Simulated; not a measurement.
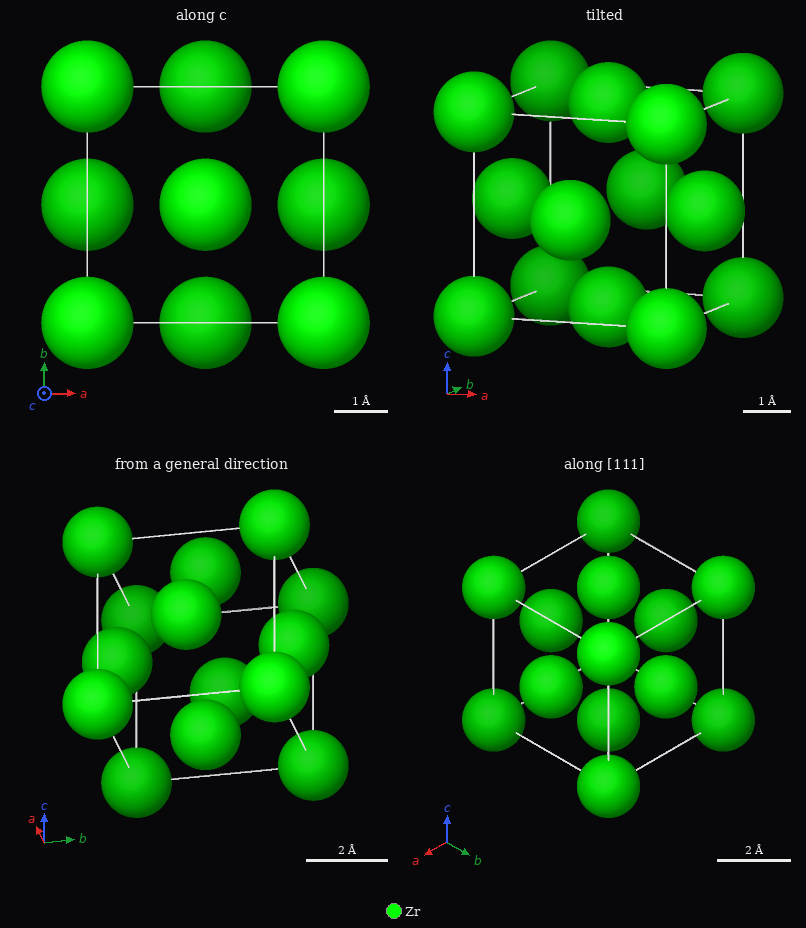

Crystal structure, spheres-only style, seen along the c axis, slightly off an axis, from a general direction and along [111]. Atoms at the boundary of the conventional unit cell (the box) are drawn once for each face, edge or corner they touch.

Lattice: a = 4.48 Å, b = 4.48 Å, c = 4.48 Å, α = 90.00°, β = 90.00°, γ = 90.00°.

How many atoms belong to the cell?

Answer. 4 (zirconium), counting shared atoms by their share.

What lattice type does the structure have?

Answer. Face-centred cubic.

State the space group and its number.

Answer. Fm-3m (No. 225), with Zr on 4a.

What is the name of this structure type?

Answer. Face-centred cubic (Cu type).

It goes back to a structure as deposited in the Crystallography Open Database. The cell was then strained or its atoms displaced on purpose. An electronic-structure calculation with the program was run on it.

The run behind this took 2.6 s of wall time on one thread (processor not recorded). The program was a development build.
